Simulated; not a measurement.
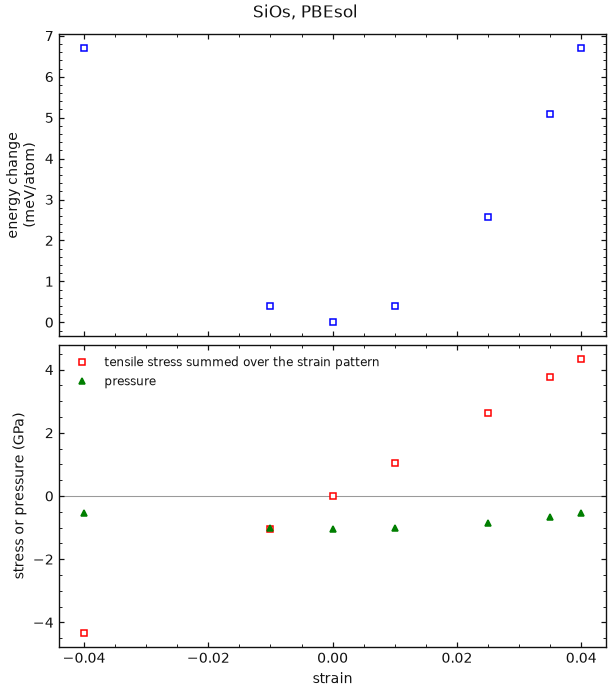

The picture above shows the energy change, tensile stress summed over the strain pattern and pressure against strain for SiOs, space group Pm-3m (No. 221).

Starting cell:
```
CELL_PARAMETERS angstrom
2.93779 0.00000 0.00000
0.00000 2.93779 0.00000
0.00000 0.00000 2.93779
ATOMIC_POSITIONS crystal
Si 0.50000 0.50000 0.50000
Os 0.00000 0.00000 0.00000
```

How it was computed, with an electronic-structure code: homogeneous strain of a crystal along one Voigt pattern with engineering shear, fractional coordinates fixed, by plane-wave density functional theory with PAW datasets, free energies less that of the undisturbed cell, pressure positive in compression; scalar-relativistic. Level: PBEsol, no spin polarisation.

wave cutoff 420 eV; k mesh 16×16×16; occupations Gaussian; smearing width 0.15 eV; k shift (0, 0, 0) (mesh steps); start as given; strain pattern (0, 0, 0, 1, 0, 0) (xx yy zz yz xz xy with engineering shear).

The points at strain −0.03, −0.01, 0.02 and 0.04 follow from computed ones by symmetry.

The points at strain −0.030, −0.020, 0.005, 0.015, 0.020 and 0.030 are left out of the plot. What values does the calculation give there?

| strain | energy change (meV/atom) | tensile stress summed over the strain pattern (GPa) | pressure (GPa) |
| --- | --- | --- | --- |
| −0.030 | 3.73 | −3.195 | −0.759 |
| −0.020 | 1.65 | −2.101 | −0.918 |
| 0.005 | 0.10 | 0.522 | −1.034 |
| 0.015 | 0.92 | 1.570 | −0.973 |
| 0.020 | 1.65 | 2.101 | −0.918 |
| 0.030 | 3.73 | 3.195 | −0.759 |

Caveats: reference crystal is not relaxed.

Time and hardware: 9 of the runs behind this (PBEsol single point; inputs of 2 atoms) needed 2.2 to 11 s of wall time each (median 8 s), on one thread (processor not recorded). The program was a development build.
